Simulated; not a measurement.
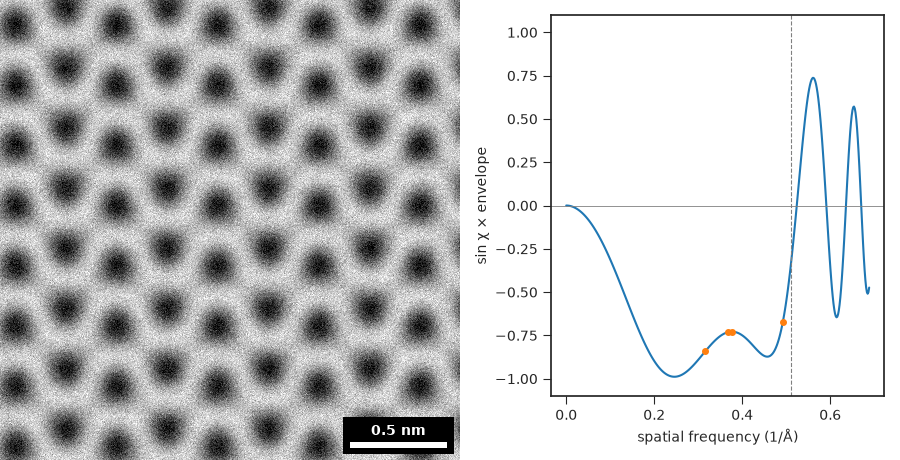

Phase-contrast TEM-like image of WO$_{3}$ (P4/nmm, No. 129) along [101]. Simulated in the weak-phase-object approximation with neutral-atom potentials: 300 kV, Cs = 1.00 mm, defocus −532 Å (negative is underfocus), defocus spread 40 Å, aperture 0.51 1/Å. Shot noise was added. Structure used: a calculation's starting geometry.

The plot gives the contrast transfer function, the aperture (dashed) and the crystal's spatial frequencies that carry visible contrast (dots).

What point resolution do these settings give, and which lattice spacings pass?

About 2.0 Å (0.66 |Cs|^(1/4) λ^(3/4) with λ = 0.0197 Å). The spacings that carry visible contrast are {101} at 3.16 Å, {111} at 2.71 Å, {200} at 2.65 Å, {211} at 2.03 Å. Columns 1.39 Å apart are closer than that and merge.

Do the atom columns appear dark or bright, and why?

Dark. With positive Cs and underfocus sin χ is negative over the pass band, so the strongest columns (W) come out darker than the background.

The calculation behind this (8 atoms in its input) took 9.8 s on 2 threads (processor not recorded). The program was a development build.
